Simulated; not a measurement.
# Ta16Cu: 6 runs along one coordinate

System: Ta16Cu (slab, 17 atoms in the cell).
Method: DFT PBE+D3(BJ), scalar-relativistic, plane waves, PAW, PAW set soft_1, no spin polarisation.

The 6 runs differ only in the geometry, by a shift of atoms along one path in a fixed cell. The shift s is measured from run 4: Cu17 moves along the Cartesian direction (0.00, 1.00, 0.00). The structure derives from an entry of the Crystallography Open Database.

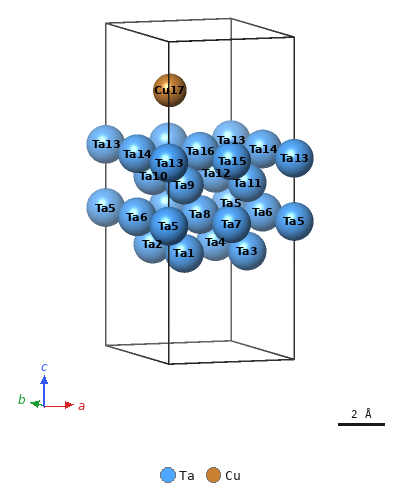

Figure 1. The structure of run 4 (spheres-only view of the cell of the calculation, with the vacuum cut short, seen slightly off an axis; atoms are numbered from 1 in the order of the input). An atom can appear more than once, as a periodic image.

**Input of run 4**
```yaml
crystal:
  lattice:
    - [5.9135916901, 0.0, 0.0]
    - [0.0, 8.3630815705, 0.0]
    - [0.0, 0.0, 21.7003937749]
  atoms:
    - { symbol: Ta, position: [0.25, 0.25, 0.1843284524] }
    - { symbol: Ta, position: [0.25, 0.75, 0.1843284524] }
    - { symbol: Ta, position: [0.75, 0.25, 0.1843284524] }
    - { symbol: Ta, position: [0.75, 0.75, 0.1843284524] }
    - { symbol: Ta, position: [0.0, 0.0, 0.2524561526] }
    - { symbol: Ta, position: [0.0, 0.5, 0.2524561526] }
    - { symbol: Ta, position: [0.5, 0.0, 0.2524561526] }
    - { symbol: Ta, position: [0.5, 0.5, 0.2524561526] }
    - { symbol: Ta, position: [0.25, 0.25, 0.3251064969] }
    - { symbol: Ta, position: [0.25, 0.75, 0.3251064969] }
    - { symbol: Ta, position: [0.75, 0.25, 0.3251064969] }
    - { symbol: Ta, position: [0.75, 0.75, 0.3251064969] }
    - { symbol: Ta, position: [0.0, 0.0, 0.3824996846] }
    - { symbol: Ta, position: [0.0, 0.5, 0.3824996846] }
    - { symbol: Ta, position: [0.5, 0.0, 0.3824996846] }
    - { symbol: Ta, position: [0.5, 0.5, 0.3824996846] }
    - { symbol: Cu, position: [0.0833333333, 0.15, 0.5253542352] }
basis:
  ecutwfc: 420
kpoints:
  mp_grid: { grid: [5, 4, 1] }
hamiltonian:
  xc: pbe
  pseudopotentials: { kind: paw, paw: { folder: soft_1 } }
  dispersion: d3bj
scf:
  occupations: { method: gaussian, width: 0.1 }
output:
  forces: true
  eigenvalues: true
efield:
  axis: 3
  dipole_correction: true
  ramp_width: 0.04
```

Command:
```bash
dft run input.yaml --threads 4 --pin off --max-ram 12288MiB --backend cpu --events-out ev --progress --plain --runs-dir out
```

Run 3 differs from it as follows:
```diff
-    - { symbol: Cu, position: [0.0833333333, 0.15, 0.5253542352] }
+    - { symbol: Cu, position: [0.0833333333, 0.1, 0.5253542352] }
```

**Results, with one run withheld**

| run | shift s of Cu17 (Å) | free energy per atom, from the lowest run given (meV) | force along the path (eV/Å) |
| --- | --- | --- | --- |
| 1 | −1.2545 | 0.00 | 0.000 |
| 2 | −0.8363 | 1.90 | −0.150 |
| 3 | −0.4182 | ? | ? |
| 4 | 0.0000 | 13.93 | −0.283 |
| 5 | 0.4182 | 19.95 | −0.187 |
| 6 | 0.8363 | 22.35 | 0.000 |

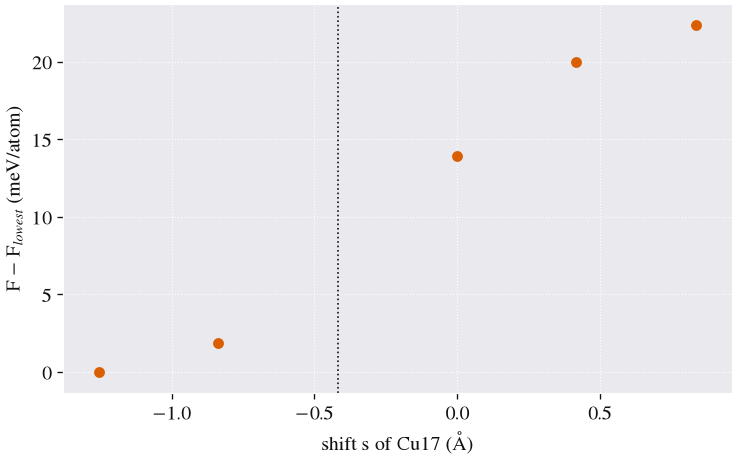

Figure 2. Free energy per atom of the runs given; the dotted line marks run 3.

Fit the runs given and predict run 3.

A cubic polynomial in the coordinate, fitted to the 5 runs given, misses them by at most 0.11 meV per atom. With x = s + 0.1673, it reads F = 11.324 + 16.412 x − 0.13715 x² − 5.217 x³ (meV per atom). At run 3 it gives 7.28 meV per atom, and the run itself gives 7.04. The slope of the fit gives a force −dF/ds of −0.263 eV/Å along the path (summed over the atoms that move), and the printed forces give −0.258 eV/Å. The fit has its minimum at s = −1.2001 Å.

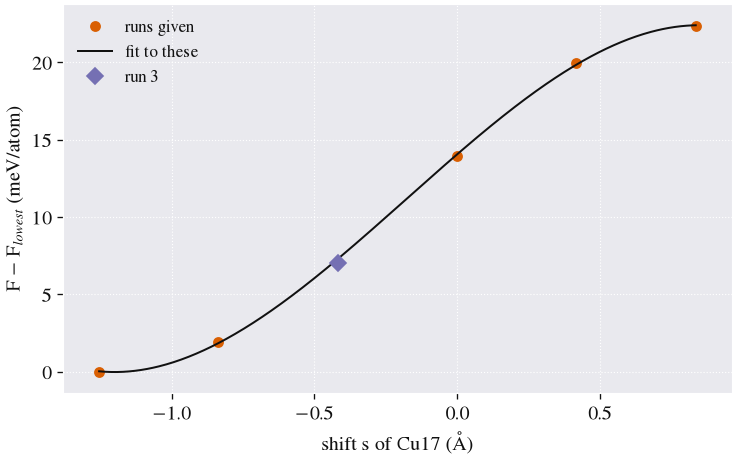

Figure 3. The fit and the withheld run.

**Output, shortened to warnings, some set-up lines, iterations and results (run 3)**
```
Basis set: ecut = 420 eV, 20913 PW (Γ), exchange–correlation on 80×120×300 points (8 copies of the dense FFT grid, shifted against one another)
Symmetry: 1 space group operations
k-points: 11 of 20 (time reversal used)
Initial density: superposition of atomic densities (neutral atoms: chi_scale 0, normalization atom)
[...]
SCF iter   1: F=—  HF=-165571.908332 eV  |F-HF|=—  |Δ(HF+E_count)|=         —  Δρ=3.07e-1  dr2=1.80e3  ethr=3.10e-3  p=-0.000 e·Å  D=-3.70e-7 V/Å  ΔV_dip=0.00 eV  …
SCF iter   2: F=—  HF=-166704.543870 eV  |F-HF|=—  |Δ(HF+E_count)|=    1.13e3  Δρ=4.46e-1  dr2=1.81e4  ethr=3.10e-3  p=2.892 e·Å  D=4.88e-1 V/Å  ΔV_dip=-10.58 eV  …
SCF iter   3: F=—  HF=-165634.072908 eV  |F-HF|=—  |Δ(HF+E_count)|=    1.07e3  Δρ=1.64e-1  dr2=3.22e2  ethr=3.10e-3  p=0.338 e·Å  D=5.69e-2 V/Å  ΔV_dip=-1.24 eV  …
SCF iter   4: F=—  HF=-165575.424063 eV  |F-HF|=—  |Δ(HF+E_count)|=    5.86e1  Δρ=1.13e-1  dr2=1.00e2  ethr=3.10e-3  p=-0.733 e·Å  D=-1.24e-1 V/Å  ΔV_dip=2.68 eV  …
SCF iter   5: F=—  HF=-165555.784190 eV  |F-HF|=—  |Δ(HF+E_count)|=    1.96e1  Δρ=5.82e-2  dr2=4.63e1  ethr=3.10e-3  p=-2.803 e·Å  D=-4.73e-1 V/Å  ΔV_dip=10.25 eV  …
[... 18 lines ...]
SCF iter  24: F=—  HF=-165542.044578 eV  |F-HF|=—  |Δ(HF+E_count)|=   3.60e-4  Δρ=3.42e-5  dr2=1.60e-5  ethr=1.07e-8  p=-0.156 e·Å  D=-2.62e-2 V/Å  ΔV_dip=0.57 eV  …
SCF iter  25: F=—  HF=-165542.044578 eV  |F-HF|=—  |Δ(HF+E_count)|=   3.24e-8  Δρ=1.33e-5  dr2=2.37e-6  ethr=7.07e-9  p=-0.156 e·Å  D=-2.63e-2 V/Å  ΔV_dip=0.57 eV  …
SCF iter  26: F=—  HF=-165542.044579 eV  |F-HF|=—  |Δ(HF+E_count)|=   2.77e-7  Δρ=4.05e-6  dr2=2.07e-7  ethr=1.04e-9  p=-0.156 e·Å  D=-2.64e-2 V/Å  ΔV_dip=0.57 eV  …
SCF iter  27: F=-165542.044579 eV  HF=-165542.044579 eV  |F-HF|=5.82e-10  |Δ(HF+E_count)|=   4.61e-8  Δρ=6.79e-7  dr2=7.20e-9  ethr=4.41e-11  p=-0.157 e·Å  D=-2.64e-2 V/Å  …
SCF 1 converged in 27 iterations: F = -165542.044579 eV  dr2 = 7.20e-9
SCF converged after 27 iterations
Free energy (F): -165542.044579 eV
Harris-Foulkes:  -165542.044579 eV  (|F-HF|=5.82e-10)
Internal energy: -165541.941964 eV  (E = F + TS)
E sigma→0 (E₀):  -165541.993271 eV
Entropy (-TS):   -0.102615 eV (-6.036 meV/atom)
Fermi energy:    2.506426 eV
Dipole field:    D = -0.026405 V/Å  (p = -0.156604 e·Å, saw-weighted, corrected)
Work function:   Φ+ = 4.2478 eV   Φ− = 3.6748 eV
Levels:          The Fermi level and band energies are counted from a zero that moves with the ramp; work functions are not
--- Per-component energies (eV) ---
  E_band       = -5700.251391
  E_kinetic    = 6507.699562
  E_local      = -170979.107875  (includes V_loc(G=0)·N_el)
  E_nonlocal   = 732.842595
  E_hartree    = 82120.469646
  E_xc         = -5175.066508
  E_vxc        = -3781.409488  (∫ρ·V_xc dr)
  E_paw        = -134701.108138  (= ΣΔE_a)
  E_vpaw       = -2414.884133  (= ΣTr[D̂ρ^β])
  E_aug_tail   = 0.002477  (compensation charges beyond the density's cutoff)
  E_efield     = 0.002068  (sawtooth field / dipole correction)
  E_vefield    = -6.332530  (∫n·V_field dr)
  E_ewald      = 55958.527797
  E_disp       = -6.203590  (pairwise vdW)
  E_smearing   = -0.102615  (= −TS)
  E_closure    = -0.000000  (closes the sum)
  Σ components = -165542.044579   (vs F -165542.044579, Δ=0.00e0)
--- Forces (eV/Å), atoms counted from 1 ---
  atom   1  Ta    -0.00356924    -0.00176582     1.50743414
  atom   2  Ta    -0.01152318    -0.00178176     1.50862087
  atom   3  Ta     0.00268727     0.00193316     1.52020007
  atom   4  Ta     0.01136591     0.01994376     1.53699786
  atom   5  Ta    -0.01253795    -0.02916756    -1.72707979
  atom   6  Ta     0.00028973    -0.00112690    -1.63415355
  atom   7  Ta     0.01841856    -0.00761107    -1.68440894
  atom   8  Ta    -0.00068218    -0.02163090    -1.57155751
  atom   9  Ta    -0.01863978    -0.00919733    -0.08036646
  atom  10  Ta    -0.01253386    -0.02836985    -0.09733764
  atom  11  Ta     0.00846696     0.03032959    -0.07166334
  atom  12  Ta    -0.00206788    -0.12563853    -0.07315921
  atom  13  Ta     0.13465384     0.37351641     1.10281653
  atom  14  Ta     0.00526775    -0.09795126     0.29557034
  atom  15  Ta    -0.15299585     0.10729403     0.76232453
  atom  16  Ta     0.00210352     0.04925449     0.04183865
  atom  17  Cu     0.03129676    -0.25803369    -1.33610484
  max |Σ_I F_I| component: 2.83e-5 eV/Å
```

Notes: Spin–orbit coupling is left out, which matters for Ta.

Timing: 6 timed runs behind this (PBE+D3(BJ) single point; inputs of 17 atoms) took 64 to 85 s of wall time each (median 77 s), on 4 threads of Intel Xeon 6975P-C (Granite Rapids). The hosts were shared with other jobs. The program was a development build.
